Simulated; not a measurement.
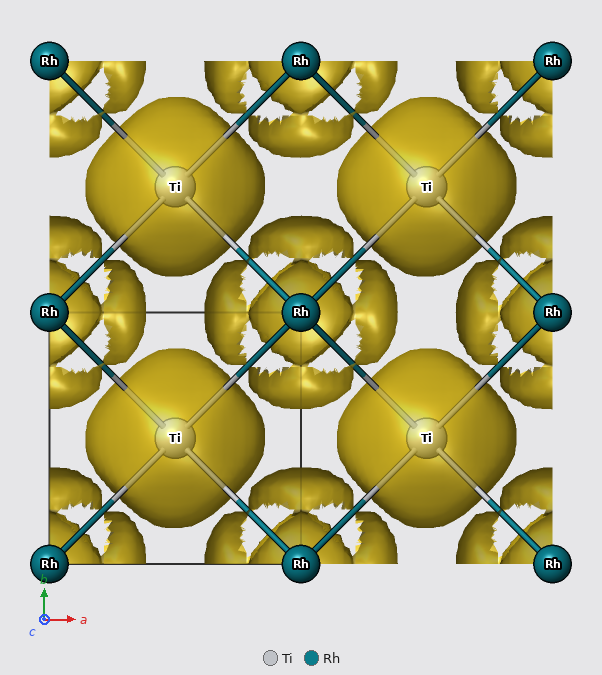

Figure. TiRh. Where the hole sits when 0.5 electron is taken from the 2-atom cell of the calculation (uniform compensating background, atoms fixed); the change of density for each carrier, counted positive where the carrier is: yellow surfaces at +0.03, none at −0.03 1/Å³, in the conventional cell, repeated, seen along the c axis (the regions close to the nuclei are left out). Cores are masked to 1.0 Å (Ti) and 0.9 Å (Rh).

Space group Pm-3m; the calculation finds a residual pressure of about −8 GPa at this fixed cell. The cell comes from a database of computed structures, not from a measurement.

The calculation used an electronic-structure code, DFT PBEsol, scalar-relativistic, plane waves, PAW.

The plotted fields are those of the smooth pseudo-waves, so they aren't physical inside the PAW spheres.

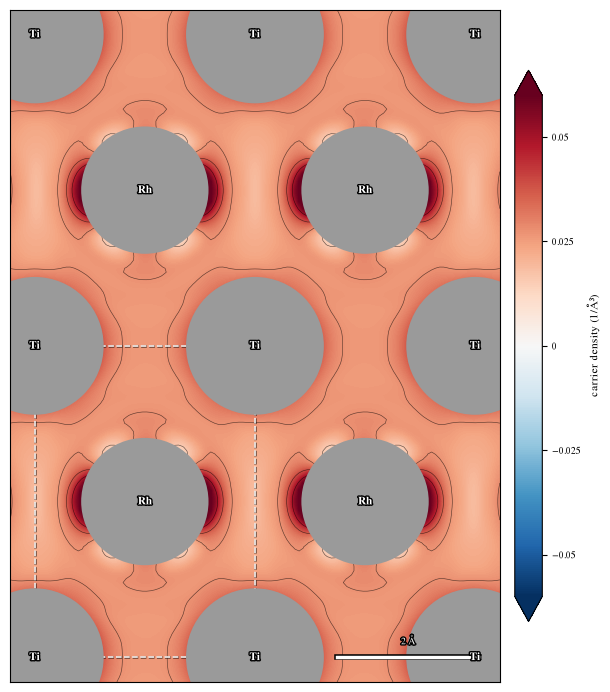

Second picture: a map on the (110) plane of the conventional cell, with grey discs over the atomic cores.

Question: Where does the doped charge go?

Answer: Summed over atomic cells sized by the Bader volumes, the hole divides as Rh about 60 % and Ti about 40 %; these cells fill 35 % (Ti) and 65 % (Rh) of the volume, so no element is strongly preferred.
- Over the whole cell, outside the cores, it is densest at the edge of the masked core of Rh.
- The counter-flow of charge adds up to under 0.1 e for each carrier.
- These are shares of the net change, screening included; the states that take the carrier can be more concentrated.
- This is very heavy doping, far beyond the dilute limit.

Run times: two timed runs behind this (inputs of 2 atoms) took 11 s of wall time each, on one thread of Arm Neoverse V2. Launch command: `dft run input.yaml --threads 1 --pin off --max-ram 2560MiB --backend cpu --events-out ev --progress --plain --runs-dir out`. The hosts were shared, so the times are rough. The program was a development build.
